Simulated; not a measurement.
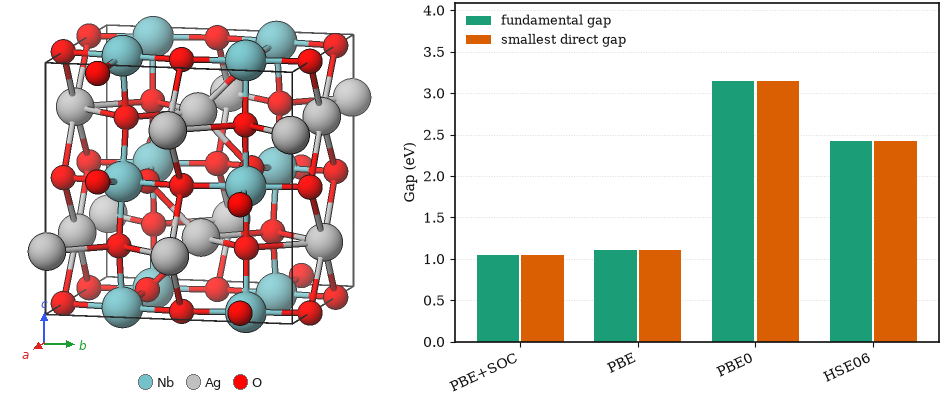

Gaps of NbAgO₃, space group Cmcm (No. 63), 20 atoms in the cell, at several levels of theory on one cell (plane waves and PAW; edges over the mesh and the special points).

Q: How does the gap depend on the level, and does its kind change?

A: In rising order: PBE+SOC 1.05 eV, PBE 1.11 eV, HSE06 2.42 eV and PBE0 3.14 eV. It is direct at every level.

Cost: 4 timed runs behind this (inputs of 20 atoms) needed 15 s to 2.6 min of wall time each, on one NVIDIA H100 GPU, with 2 threads of AMD EPYC 7R13 (Zen 3). The hosts were shared, so the times are rough. The program was a development build.
